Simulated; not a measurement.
# Run report: RbAuTe, single-point calculation

RbAuTe (6 atoms in the cell), computed with DFT, PBEsol, plane waves, PAW, no spin polarisation.

The structure derives from an entry of the Crystallography Open Database. Figures and captions count atoms from 1; the log counts them from 0 in places.

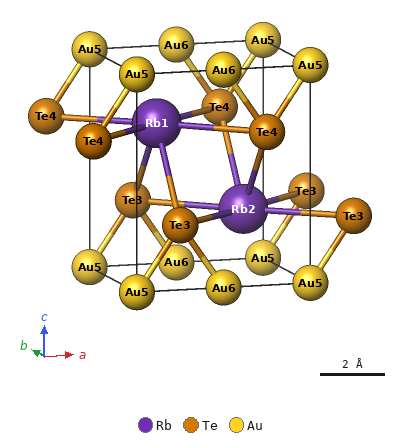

*The input geometry (ball-and-stick view of the cell of the calculation, seen slightly off an axis; bonded neighbours outside the cell are drawn too; atoms are numbered from 1 in the order of the input).*

The input
```yaml
crystal:
  lattice:
    - [5.77596544, 0.0, 0.0]
    - [0.0, 4.94109712, 0.0]
    - [0.0, 0.0, 7.0107532]
  atoms:
    - { symbol: Rb, position: [0.25, 0.5, 0.7073] }
    - { symbol: Rb, position: [0.75, 0.5, 0.2927] }
    - { symbol: Te, position: [0.25, 0.0, 0.2965] }
    - { symbol: Te, position: [0.75, 0.0, 0.7035] }
    - { symbol: Au, position: [0.0, 0.0, 0.0] }
    - { symbol: Au, position: [0.5, 0.0, 0.0] }
kpoints:
  mp_grid: { grid: [6, 6, 4] }
hamiltonian:
  xc: pbesol
  pseudopotentials: { kind: paw, source: dft }
scf:
  occupations: { method: gaussian, width: 0.02 }
output:
  forces: true
  eigenvalues: true
  stress: true
```

Command:
```bash
dft run input.yaml --threads 1 --pin off --max-ram 1331MiB --backend cpu --events-out ev --progress --plain --runs-dir out
```

The program's output
```
Engine: dft, x86_64-unknown-linux-gnu
Pseudopotentials: kind: paw
Pseudopotential: Rb, paw, valence charge 9, recommended cutoff 390 eV (normal), Rb.paw
Pseudopotential: Te, paw, valence charge 16, recommended cutoff 640 eV (normal), Te.paw
Pseudopotential: Au, paw, valence charge 19, recommended cutoff 617 eV (normal), Au.paw
Functional definition: PBEsol
  exchange = pbesol_x
  correlation = pbesol_c
Crystal: 6 atoms, lattice volume = 200.084 Å³
Basis set: ecut = 640 eV, 7375 PW (Γ), exchange–correlation on 96×90×120 points (8 copies of the dense FFT grid, shifted against one another)
Bands: 53, of which v1, the nominal top of the filled ones, is band 44 counted from 1 (43 counted from 0)
Symmetry: 8 space group operations
Space group: Pmma (ITA 51), of the structure as read, at distance tolerance 5.8e-5 Å
k-points: 48 of 144
Non-local potential: Rb, projectors of the file, l = 0: 3, l = 1: 3, l = 2: 2, l = 3: 2
Non-local potential: Te, projectors of the file, l = 0: 2, l = 1: 2, l = 2: 3, l = 3: 2
Non-local potential: Au, projectors of the file, l = 0: 3, l = 1: 3, l = 2: 2, l = 3: 2
PAW form: soft (Blöchl's): semilocal exchange-correlation on the pseudo side does not see the compensation charge
PAW frozen core: Rb, regenerated for the run's functional, and the local potential with it (the file was generated under x = pbe(κ = 0.804, μ = 0.2195149727645171), c = pbe(β = 0.06672455060314922))
PAW frozen core: Te, regenerated for the run's functional, and the local potential with it (the file was generated under x = pbe(κ = 0.804, μ = 0.2195149727645171), c = pbe(β = 0.06672455060314922))
PAW frozen core: Au, regenerated for the run's functional, and the local potential with it (the file was generated under x = pbe(κ = 0.804, μ = 0.2195149727645171), c = pbe(β = 0.06672455060314922))
PAW one-centre angular grid: Rb, 194 points (default); XC on 64 Gauss nodes
PAW one-centre angular grid: Te, 590 points (default); XC on 64 Gauss nodes
PAW one-centre angular grid: Au, 590 points (default); XC on 64 Gauss nodes
Initial density: superposition of atomic densities (chi_scale 0.1, normalization cell, long waves kept (reshape's long-wave potential 0.05 eV rms))
Initial wavefunctions: pseudopotential atomic-orbital guess
Functional: x = pbesol(κ = 0.804, μ = 0.12345679012345678), c = pbesol(β = 0.046)
SCF iter   1: F=—  HF=-46348.880813 eV  |F-HF|=—  |Δ(HF+E_count)|=         —  Δρ=1.50e-1  dr2=1.17e2  ethr=3.10e-3  ⟨swp⟩=13.4  Hψ=14062  notcnv=0
preconditioner: auto → LDOS  [metal: Δε(μ)=0.012 eV  Ē_g=8.651 eV  σ=0.020 eV  W_gap=0.31  n_scr=42 (ndim 8)  ℏωp=18.2 eV  f_vac=0.031  D(μ)=6.36/eV (n_scr^D=42)  β→1.0]
SCF iter   2: F=—  HF=-46336.376737 eV  |F-HF|=—  |Δ(HF+E_count)|=    1.25e1  Δρ=7.92e-2  dr2=1.03e1  ethr=3.10e-3  ⟨swp⟩=5.6  Hψ=7007  notcnv=0  defer=134
preconditioner: auto → Resta (q_TF=auto, 2.379 Å⁻¹)  ε∞=4.2  [insulator: Δε(μ)=1.803 eV  Ē_g=10.175 eV  σ=0.020 eV  W_gap=1.00  n_scr=42 (ndim 8)  ℏωp=18.2 eV  f_vac=0.149  D(μ)=0.00/eV (n_scr^D=0)  ε∞_Penn≈4.2  vacuum switching on, ρ_ref=7.5e-3 e/Å³  β→0.5]
SCF iter   3: F=—  HF=-46333.348298 eV  |F-HF|=—  |Δ(HF+E_count)|=    3.03e0  Δρ=2.29e-2  dr2=1.16e0  ethr=3.10e-3  ⟨swp⟩=4.4  Hψ=5864  notcnv=0  defer=141
SCF iter   4: F=—  HF=-46333.144632 eV  |F-HF|=—  |Δ(HF+E_count)|=   2.04e-1  Δρ=4.01e-3  dr2=7.33e-2  ethr=1.32e-3  ⟨swp⟩=4.1  Hψ=4110  notcnv=0  defer=98
automatic band count: iteration 4 solves 52 bands in place of 53: the levels show a gap, and the empty bands left out lie too high to hold charge; the band table lists the bands solved (type scf.n_extra_bands for more)
SCF iter   5: F=—  HF=-46333.141196 eV  |F-HF|=—  |Δ(HF+E_count)|=   3.44e-3  Δρ=1.21e-3  dr2=3.86e-3  ethr=8.33e-5  ⟨swp⟩=4.8  Hψ=5766  notcnv=0  defer=114
SCF iter   6: F=—  HF=-46333.142289 eV  |F-HF|=—  |Δ(HF+E_count)|=   1.09e-3  Δρ=3.38e-4  dr2=3.30e-4  ethr=4.38e-6  ⟨swp⟩=2.5  Hψ=4443  notcnv=0  defer=66
automatic band count: iteration 6 solves 51 bands in place of 52: the levels show a gap, and the empty bands left out lie too high to hold charge; the band table lists the bands solved (type scf.n_extra_bands for more)
SCF iter   7: F=—  HF=-46333.142512 eV  |F-HF|=—  |Δ(HF+E_count)|=   2.23e-4  Δρ=1.27e-4  dr2=4.66e-5  ethr=3.76e-7  ⟨swp⟩=2.0  Hψ=4272  notcnv=0  defer=66
SCF iter   8: F=—  HF=-46333.142532 eV  |F-HF|=—  |Δ(HF+E_count)|=   1.96e-5  Δρ=4.37e-5  dr2=6.10e-6  ethr=5.30e-8  ⟨swp⟩=2.0  Hψ=4314  notcnv=0  defer=66
SCF iter   9: F=—  HF=-46333.142534 eV  |F-HF|=—  |Δ(HF+E_count)|=   2.33e-6  Δρ=1.27e-5  dr2=4.00e-7  ethr=6.93e-9  ⟨swp⟩=2.0  Hψ=4180  notcnv=0  defer=66
SCF iter  10: F=-46333.142534 eV  HF=-46333.142534 eV  |F-HF|=2.79e-8  |Δ(HF+E_count)|=   9.03e-8  Δρ=4.96e-6  dr2=5.44e-8  ethr=1.14e-10  ⟨swp⟩=15.9  Hψ=16265  notcnv=0
SCF 1 converged in 10 iterations: F = -46333.142534 eV  dr2 = 5.44e-8
  greatest PAW one-centre occupation: 0.998 electrons in one spin orbital (limit 2), on the Au atom at site 5 (counted from 0), in its partial waves of l = 0
```

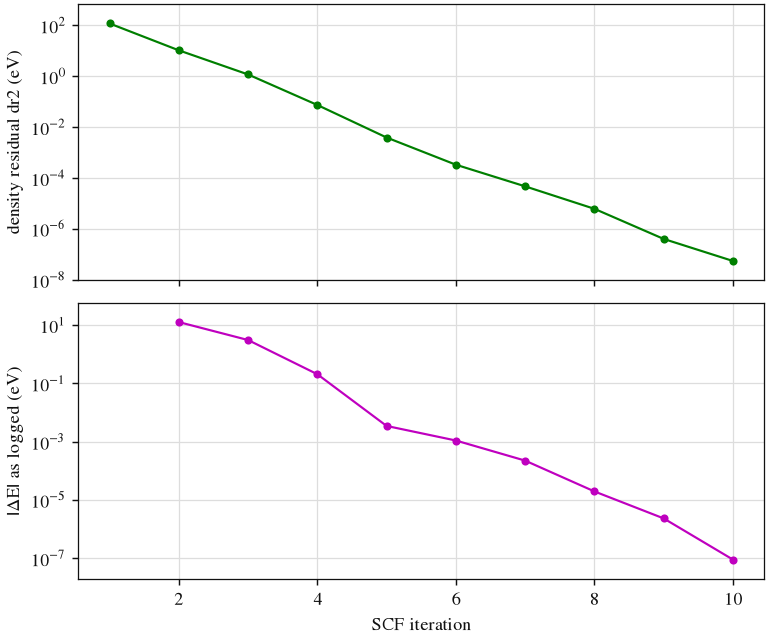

*Convergence of the self-consistent field: density residual dr2 and size of the energy change against the SCF iteration.*

The residual falls at every step.

```
SCF converged after 10 iterations
Free energy (F): -46333.142534 eV
Harris-Foulkes:  -46333.142534 eV  (|F-HF|=2.79e-8)
Internal energy: -46333.142534 eV  (E = F + TS)
E sigma→0 (E₀):  -46333.142534 eV
Fermi energy:    8.494669 eV
--- Per-component energies (eV) ---
  E_band       = -1505.375429
  E_kinetic    = 3244.624879
  E_local      = -13803.853342  (includes V_loc(G=0)·N_el)
  E_nonlocal   = 993.507693
  E_hartree    = 4957.316264
  E_xc         = -1630.608590
  E_vxc        = -1357.110394  (∫ρ·V_xc dr)
  E_paw        = -32479.442664  (= ΣΔE_a)
  E_vpaw       = -497.176580  (= ΣTr[D̂ρ^β])
  E_aug_tail   = 0.000398  (compensation charges beyond the density's cutoff)
  E_ewald      = -7616.305953
  E_core_change = 1.618781  (= ΣΔE_core)
  E_smearing   = -0.000000  (= −TS)
  E_closure    = -0.000000  (closes the sum)
  Σ components = -46333.142534   (vs F -46333.142534, Δ=0.00e0)
--- Forces (eV/Å), atoms counted from 1 ---
  atom   1  Rb     0.00000000     0.00000000    -0.03698941
  atom   2  Rb     0.00000000     0.00000000     0.03698941
  atom   3  Te     0.00000000     0.00000000     1.38447962
  atom   4  Te     0.00000000     0.00000000    -1.38447962
  atom   5  Au     0.00000000    -0.00000000     0.00000000
  atom   6  Au     0.00000000    -0.00000000    -0.00000000
  max |Σ_I F_I| component: 1.97e-30 eV/Å
--- Stress (GPa, compression-positive) ---
        3.292912       0.000000       0.000000
        0.000000       1.205513       0.000000
        0.000000       0.000000       5.370120
  P = ⅓ Tr σ = 3.2895 GPa (32.895 kbar)
--- Band table (eV; the first three rows and the last of 48) ---
  k-point 0: bands = ["-97.2864", "-97.2824", "-48.8595", "-48.8063", "-48.5656", "-48.4901", "-48.4847", "-48.4748", "-28.1459", "-28.1345", "-28.1290", "-28.1267", "-28.0361", "-28.0359", "-28.0030", "-28.0029", "-27.9912", "-27.9877", "-18.7330", "-18.7093", "-3.6994", "-3.0437", "-2.9916", "-2.8815", "-2.8778", "-2.8317", "-2.7949", "-2.3584", "1.8170", "2.5768", "2.8771", "3.1798", "4.0777", "4.0927", "4.2899", "4.6069", "4.7842", "4.8557", "5.2352", "6.2886", "6.6056", "6.6458", "7.4890", "8.2160", "8.7734", "10.0843", "10.2846", "10.9707", "10.9894", "11.7208", "12.1288"]
  k-point 1: bands = ["-97.2864", "-97.2824", "-48.8595", "-48.8063", "-48.5656", "-48.4901", "-48.4847", "-48.4748", "-28.1449", "-28.1356", "-28.1294", "-28.1263", "-28.0363", "-28.0357", "-28.0032", "-28.0028", "-27.9908", "-27.9880", "-18.7320", "-18.7103", "-3.6507", "-3.0955", "-2.9770", "-2.8833", "-2.8257", "-2.8186", "-2.8100", "-2.4686", "1.9433", "2.6284", "3.0055", "3.1731", "4.0864", "4.0963", "4.2889", "4.5550", "4.7889", "4.8556", "5.2352", "5.7471", "6.1109", "6.7156", "7.8202", "7.9734", "9.0768", "10.6959", "10.9578", "11.3389", "11.5006", "11.8903", "12.3368"]
  k-point 2: bands = ["-97.2864", "-97.2824", "-48.8595", "-48.8063", "-48.5656", "-48.4901", "-48.4847", "-48.4748", "-28.1436", "-28.1369", "-28.1296", "-28.1260", "-28.0364", "-28.0356", "-28.0033", "-28.0027", "-27.9904", "-27.9885", "-18.7309", "-18.7114", "-3.5953", "-3.1262", "-2.9591", "-2.8880", "-2.8283", "-2.8208", "-2.7696", "-2.5898", "2.0493", "2.6843", "3.1664", "3.2095", "4.0955", "4.1212", "4.2878", "4.5418", "4.7954", "4.8556", "5.1446", "5.2351", "5.7769", "6.8035", "7.7455", "7.9760", "9.6052", "11.1396", "11.9067", "11.9876", "12.1098", "12.1425", "12.5316"]
  k-point 47: bands = ["-97.2844", "-97.2844", "-48.8307", "-48.8307", "-48.5303", "-48.5303", "-48.4798", "-48.4798", "-28.1407", "-28.1407", "-28.1274", "-28.1274", "-28.0360", "-28.0360", "-28.0030", "-28.0030", "-27.9892", "-27.9892", "-18.7184", "-18.7184", "-3.1053", "-3.1053", "-3.0270", "-3.0270", "-2.9073", "-2.9073", "-2.7812", "-2.7812", "2.7924", "2.7924", "3.5042", "3.5042", "3.6500", "3.6500", "4.3615", "4.3615", "4.4277", "4.4277", "4.9641", "4.9641", "6.8140", "6.8140", "7.3234", "7.3234", "9.8030", "9.8030", "9.9968", "9.9968", "13.4731", "13.4731", "13.4784"]
```

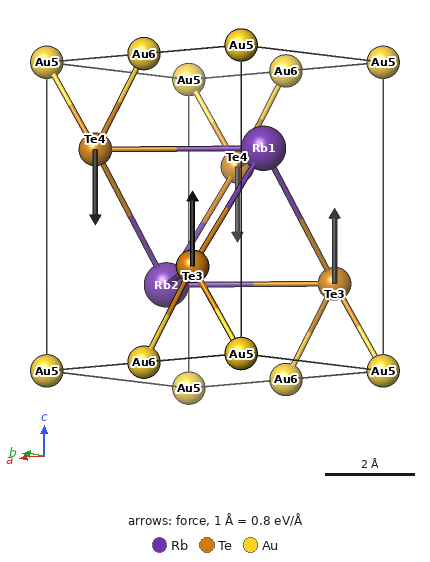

*Forces on the atoms as black arrows (ball-and-stick view of the cell of the calculation, seen at an oblique angle; atoms are numbered from 1 in the order of the input); the smallest are left out.*

The largest act on Te3, Te4 (1.38 eV/Å). The geometry is not a stationary point of this energy.

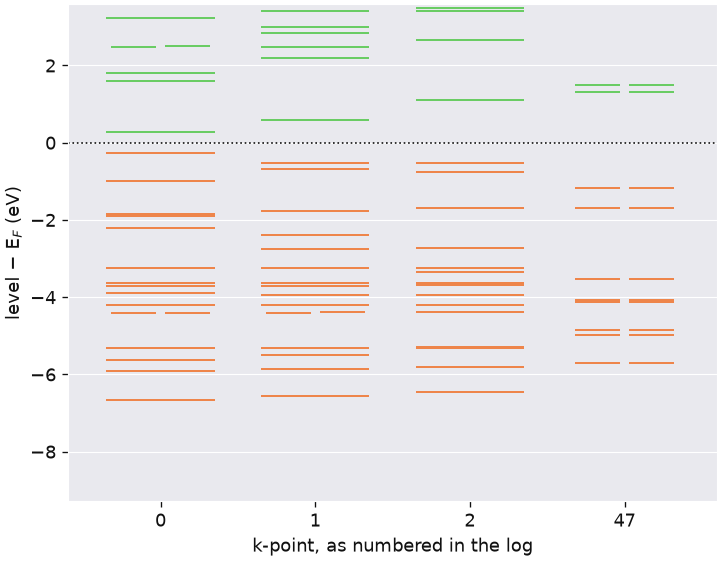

*Kohn–Sham levels near the Fermi level (dotted) at the few k-points that the log prints; levels within 0.02 eV of each other stand side by side.*

Among these points the highest filled and lowest empty levels are 0.56 eV apart, which is the gap on the mesh.

Results in brief

| quantity | value |
| --- | --- |
| outcome | converged |
| space group (tolerance 0.01 Å) | Pmma (51) |
| electrons treated | 88 |
| free energy | −46333.1425 eV |
| Fermi energy | 8.495 eV |
| gap on the k-point mesh | 0.56 eV |
| pressure | 3.29 GPa |
| largest force (length of the vector) | 1.384 eV/Å |
| hardware | 1 thread of an x86-64 CPU, shared host |
| wall time | 62 s |
| peak memory | 1 GiB |

Notes

Settings chosen away from the usual ones: hamiltonian.pseudopotentials set to {"kind": "paw", "source": "dft"}; basis.ecutwfc removed. Spin–orbit coupling is left out, which matters for Au.
